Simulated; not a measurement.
**Run report: In16O23, single-point calculation (part 2 of 2)**

The same run, continued: In16O23 (defect cell, 39 atoms in the cell); DFT PBE, scalar-relativistic, plane waves, PAW, spin-polarised; cutoff 420 eV, 3×3×3 k-mesh, Gaussian smearing of 0.05 eV, collinear spins. The structure derives from an entry of the Crystallography Open Database.

What the program printed, continued:
```
  k-point 0 ↑: bands = ["-8.7149", "-8.3290", "-8.2966", "-8.2817", "-8.0672", "-8.0312", "-7.9957", "-7.9107", "-7.9031", "-7.8495", "-7.8216", "-7.8008", "-7.7841", "-7.7669", "-7.7424", "-7.7269", "-7.6939", "-7.6408", "-7.6394", "-7.5746", "-7.5675", "-7.5411", "-7.4847", "-3.5267", "-3.5238", "-3.5201", "-3.4935", "-3.4673", "-3.4399", "-3.4384", "-3.4264", "-3.4056", "-3.3884", "-3.3814", "-3.3680", "-3.3548", "-3.3348", "-3.3313", "-3.3276", "-3.3265",
      "-3.3145", "-3.3115", "-3.3101", "-3.2884", "-3.2859", "-3.2781", "-3.2681", "-3.2530", "-3.2524", "-3.2360", "-3.2309", "-3.2153", "-3.2126", "-3.2024", "-3.1967", "-3.1826", "-3.1764", "-3.1719", "-3.1676", "-3.1548", "-3.1284", "-3.1147", "-3.1078", "-3.0928", "-3.0872", "-3.0750", "-3.0673", "-3.0553", "-3.0466", "-3.0294", "-3.0127", "-3.0063", "-3.0024", "-2.9962", "-2.9816", "-2.9791", "-2.9348", "-2.9335", "-2.9305", "-2.9262",
      "-2.9112", "-2.9109", "-2.9018", "-2.8998", "-2.8889", "-2.8496", "-2.8391", "-2.8334", "-2.8074", "-2.7901", "-2.7776", "-2.7665", "-2.7541", "-2.7179", "-2.6370", "-2.4586", "-2.3825", "-2.3422", "-2.1233", "-1.9806", "-1.8420", "-1.8224", "-1.8146", "3.2975", "3.5934", "3.6586", "3.9145", "3.9959", "4.2067", "4.3530", "4.4783", "4.7585", "4.8798", "4.9259", "5.0781", "5.1082", "5.1426", "5.2047", "5.4915", "5.5428",
      "5.6075", "5.6268", "5.6852", "5.9155", "5.9652", "6.0217", "6.0632", "6.1146", "6.1220", "6.2548", "6.2619", "6.3091", "6.4450", "6.6193", "6.6826", "6.7105", "6.7364", "6.7969", "6.9048", "6.9626", "7.2575", "7.3687", "7.6988", "7.7113", "7.7877", "7.8104", "7.8463", "7.8632", "7.8865", "7.9033", "7.9825", "8.0163", "8.1017", "8.1961", "8.2180", "8.2401", "8.3127", "8.3881", "8.4312", "8.4493",
      "8.4551", "8.5649", "8.5809", "8.5873", "8.6427", "8.6523", "8.7615", "8.8041", "8.8178", "8.8441", "8.8630", "8.8698", "9.1283", "11.5091", "13.0203", "13.2901", "13.7287", "14.0903", "14.2191", "14.3777", "14.7005", "14.9048", "14.9183", "15.1868", "15.1952", "15.3256", "15.3283", "15.4808"]
  k-point 1 ↑: bands = ["-8.6206", "-8.4031", "-8.2495", "-8.2247", "-8.0998", "-8.0813", "-7.9463", "-7.8893", "-7.8802", "-7.8512", "-7.8237", "-7.8143", "-7.7985", "-7.7872", "-7.7456", "-7.7073", "-7.6903", "-7.6824", "-7.6508", "-7.6141", "-7.5882", "-7.5801", "-7.5107", "-3.5324", "-3.5167", "-3.5058", "-3.4896", "-3.4690", "-3.4528", "-3.4250", "-3.4111", "-3.4038", "-3.3848", "-3.3772", "-3.3722", "-3.3654", "-3.3555", "-3.3364", "-3.3248", "-3.3120",
      "-3.3019", "-3.2991", "-3.2936", "-3.2788", "-3.2708", "-3.2661", "-3.2563", "-3.2549", "-3.2523", "-3.2340", "-3.2312", "-3.2164", "-3.1988", "-3.1952", "-3.1858", "-3.1791", "-3.1675", "-3.1540", "-3.1386", "-3.1377", "-3.1199", "-3.1152", "-3.1051", "-3.0910", "-3.0794", "-3.0676", "-3.0653", "-3.0604", "-3.0456", "-3.0320", "-3.0209", "-3.0091", "-3.0063", "-2.9946", "-2.9809", "-2.9697", "-2.9611", "-2.9545", "-2.9382", "-2.9294",
      "-2.9175", "-2.9165", "-2.9088", "-2.8948", "-2.8773", "-2.8548", "-2.8480", "-2.8345", "-2.8012", "-2.7936", "-2.7827", "-2.7700", "-2.7281", "-2.5814", "-2.5473", "-2.4420", "-2.4124", "-2.2372", "-2.1651", "-2.0899", "-1.9585", "-1.9300", "-1.8480", "3.4189", "3.6853", "3.7667", "3.8186", "4.0294", "4.2070", "4.2894", "4.4093", "4.4977", "4.6704", "4.6871", "4.7745", "4.9172", "5.0429", "5.2973", "5.4392", "5.5032",
      "5.6529", "5.7056", "5.8336", "5.9196", "5.9664", "6.0298", "6.1042", "6.2127", "6.2445", "6.3301", "6.4038", "6.4918", "6.6155", "6.7987", "6.8609", "6.8872", "6.9984", "7.0079", "7.1141", "7.1553", "7.2707", "7.3608", "7.3970", "7.4238", "7.5519", "7.7021", "7.7426", "7.8190", "7.8502", "7.9099", "7.9470", "8.0500", "8.0920", "8.1854", "8.2172", "8.2537", "8.2885", "8.3530", "8.3759", "8.4249",
      "8.4598", "8.4676", "8.5372", "8.5594", "8.5888", "8.6034", "8.6562", "8.7117", "8.7295", "8.7572", "8.8127", "8.8416", "9.8936", "11.6924", "12.9049", "13.1951", "13.5156", "14.0320", "14.3527", "14.5540", "14.6074", "14.6666", "14.8213", "14.9597", "15.0081", "15.0673", "15.3814", "15.6734"]
  k-point 2 ↑: bands = ["-8.6244", "-8.4248", "-8.2454", "-8.2102", "-8.0957", "-8.0680", "-7.9722", "-7.9059", "-7.8858", "-7.8456", "-7.8282", "-7.7965", "-7.7846", "-7.7686", "-7.7513", "-7.7239", "-7.7002", "-7.6737", "-7.6359", "-7.6107", "-7.5908", "-7.5584", "-7.5314", "-3.5280", "-3.5257", "-3.5112", "-3.4924", "-3.4645", "-3.4471", "-3.4323", "-3.4121", "-3.3984", "-3.3812", "-3.3742", "-3.3689", "-3.3575", "-3.3417", "-3.3390", "-3.3311", "-3.3226",
      "-3.3011", "-3.2976", "-3.2952", "-3.2819", "-3.2712", "-3.2669", "-3.2551", "-3.2458", "-3.2433", "-3.2313", "-3.2284", "-3.2185", "-3.2142", "-3.2047", "-3.2014", "-3.1799", "-3.1737", "-3.1598", "-3.1442", "-3.1365", "-3.1133", "-3.1032", "-3.1025", "-3.0902", "-3.0818", "-3.0731", "-3.0656", "-3.0565", "-3.0367", "-3.0267", "-3.0230", "-3.0108", "-3.0082", "-2.9932", "-2.9830", "-2.9693", "-2.9607", "-2.9496", "-2.9392", "-2.9315",
      "-2.9244", "-2.9215", "-2.9040", "-2.8993", "-2.8793", "-2.8457", "-2.8349", "-2.8247", "-2.8194", "-2.7940", "-2.7839", "-2.7427", "-2.7292", "-2.6900", "-2.5721", "-2.4531", "-2.3250", "-2.2333", "-2.1875", "-2.0272", "-1.9655", "-1.9395", "-1.8475", "3.3654", "3.5701", "3.7322", "3.8938", "4.0667", "4.1818", "4.2782", "4.4737", "4.5603", "4.7355", "4.7791", "4.8331", "4.9196", "5.0712", "5.2343", "5.4542", "5.5184",
      "5.6524", "5.6977", "5.7825", "5.8945", "5.9901", "6.0316", "6.0518", "6.1728", "6.3056", "6.3428", "6.4219", "6.5113", "6.5574", "6.7335", "6.8143", "6.8903", "6.9377", "6.9961", "7.0633", "7.0920", "7.2072", "7.3064", "7.3814", "7.4574", "7.6344", "7.6798", "7.7390", "7.7819", "7.8822", "7.9383", "8.0123", "8.0614", "8.1197", "8.1669", "8.2144", "8.2738", "8.3231", "8.3769", "8.3967", "8.4279",
      "8.4542", "8.4791", "8.5374", "8.5630", "8.5992", "8.6193", "8.6349", "8.7173", "8.7484", "8.7787", "8.7976", "8.8508", "9.8909", "11.5966", "12.7771", "13.2141", "13.7076", "14.0970", "14.3012", "14.6085", "14.6594", "14.7217", "14.8473", "14.9153", "14.9838", "15.0399", "15.3370", "15.6687"]
  k-point 13 ↓: bands = ["-8.4454", "-8.2890", "-8.2599", "-8.2329", "-8.1007", "-8.0886", "-8.0535", "-7.9145", "-7.8921", "-7.8430", "-7.8122", "-7.7997", "-7.7965", "-7.7726", "-7.7488", "-7.7343", "-7.7255", "-7.7178", "-7.6725", "-7.6529", "-7.6330", "-7.6060", "-7.5834", "-3.5357", "-3.5208", "-3.5012", "-3.4722", "-3.4512", "-3.4366", "-3.4178", "-3.4093", "-3.3922", "-3.3846", "-3.3788", "-3.3603", "-3.3501", "-3.3356", "-3.3257", "-3.3179", "-3.3081",
      "-3.3048", "-3.2983", "-3.2837", "-3.2743", "-3.2671", "-3.2618", "-3.2459", "-3.2410", "-3.2328", "-3.2232", "-3.2163", "-3.2048", "-3.1958", "-3.1940", "-3.1798", "-3.1751", "-3.1671", "-3.1633", "-3.1496", "-3.1441", "-3.1364", "-3.1313", "-3.1199", "-3.1044", "-3.0985", "-3.0806", "-3.0751", "-3.0615", "-3.0569", "-3.0373", "-3.0232", "-3.0186", "-3.0105", "-2.9923", "-2.9711", "-2.9613", "-2.9543", "-2.9411", "-2.9302", "-2.9229",
      "-2.9137", "-2.9089", "-2.8949", "-2.8909", "-2.8674", "-2.8447", "-2.8203", "-2.7734", "-2.7193", "-2.6515", "-2.6375", "-2.6063", "-2.5786", "-2.5547", "-2.5398", "-2.4675", "-2.3897", "-2.3396", "-2.2634", "-2.1762", "-2.1266", "-2.0821", "-2.0664", "3.6401", "3.6957", "3.8704", "3.9201", "3.9576", "4.0066", "4.1049", "4.1544", "4.1923", "4.3309", "4.4795", "4.7631", "4.8798", "5.0385", "5.3091", "5.4432", "5.7003",
      "5.8061", "5.8901", "5.9222", "5.9647", "6.0195", "6.0689", "6.1696", "6.2127", "6.3588", "6.4911", "6.5303", "6.5831", "6.6929", "6.7970", "6.8819", "7.0510", "7.1231", "7.1754", "7.2055", "7.2612", "7.3063", "7.3566", "7.4308", "7.4999", "7.5444", "7.5961", "7.6917", "7.7237", "7.8050", "7.8916", "7.8998", "7.9554", "7.9950", "8.1078", "8.2023", "8.2190", "8.2372", "8.2568", "8.3216", "8.3540",
      "8.3733", "8.4021", "8.4760", "8.5016", "8.5428", "8.5992", "8.6652", "8.7038", "8.7231", "8.7792", "8.8150", "8.8564", "10.2416", "12.3144", "12.6961", "12.9830", "13.4818", "13.8330", "13.9544", "14.2685", "14.4704", "14.6095", "14.7513", "14.8291", "14.8655", "15.0658", "15.3194", "15.5459"]
--- Löwdin populations: 39 sites ---
  site symbol       q [e]    m [muB]
     0     In     11.8306    -0.0000
     1     In     11.8327    -0.0000
     2     In     11.8882    -0.0000
     3     In     11.8318    -0.0000
     4     In     11.8326    -0.0000
     5     In     11.8307    -0.0000
     6     In     11.8886    -0.0000
     7     In     11.8321    -0.0000
     8     In     12.1120    -0.0000
     9     In     11.8342    -0.0000
    10     In     11.8289    -0.0000
    11     In     11.8331    -0.0000
    12     In     11.8342    -0.0000
    13     In     12.1091    -0.0000
    14     In     11.8286    -0.0000
    15     In     11.8334    -0.0000
    16      O      6.7397    -0.0000
    17      O      6.7412    -0.0000
    18      O      6.7412    -0.0000
    19      O      6.7322     0.0000
    20      O      6.7413    -0.0000
    21      O      6.7354     0.0000
    22      O      6.7375     0.0000
    23      O      6.7352     0.0000
    24      O      6.7374     0.0000
    25      O      6.7414    -0.0000
    26      O      6.7323     0.0000
    27      O      6.7427    -0.0000
    28      O      6.7403    -0.0000
    29      O      6.7331     0.0000
    30      O      6.7332     0.0000
    31      O      6.7388     0.0000
    32      O      6.7394     0.0000
    33      O      6.7407     0.0000
    34      O      6.7420    -0.0000
    35      O      6.7408     0.0000
    36      O      6.7420    -0.0000
    37      O      6.7392     0.0000
    38      O      6.7388     0.0000
  spilling = 0.002987 (of n_electrons = 346.000000)
--- Band densities, each state counted as filled ---
  window                                       electrons  max residual (eV)  cut levels
  e_range: [-1.24, -0.63]            0.962963 + 0.962963             1.1e-6           0
  e_range: [0.62, 1.23]              0.703704 + 0.703704             2.5e-6           0
```

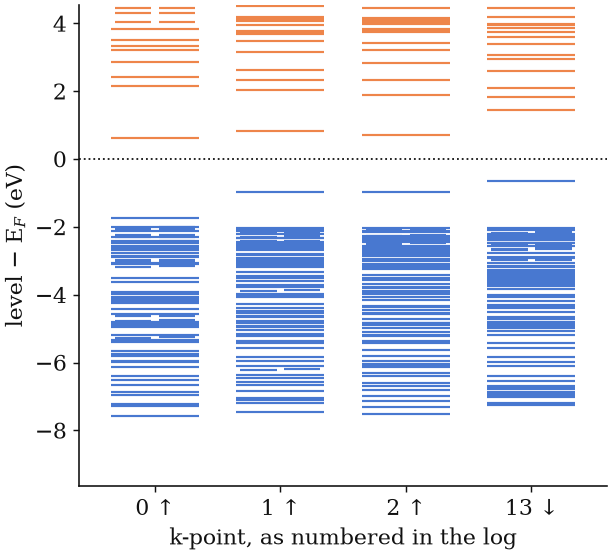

*Kohn–Sham levels near the Fermi level (dotted) at the few k-points that the log prints; levels within 0.02 eV of each other stand side by side.*

Among these points the highest filled and lowest empty levels are 1.27 eV apart, which is the gap on the mesh.

Time and hardware: the run behind this (39 atoms in its input, 2 SCF iterations) needed 4.1 min (wall time) on 4 threads of AMD EPYC 7R43 (Zen 3), with a peak memory of 3.3 GiB. Launch command: `dft run input.yaml --threads 4 --pin off --max-ram 10240MiB --backend cpu --events-out ev --progress --plain --runs-dir out`. The host was shared, and the program was a development build.
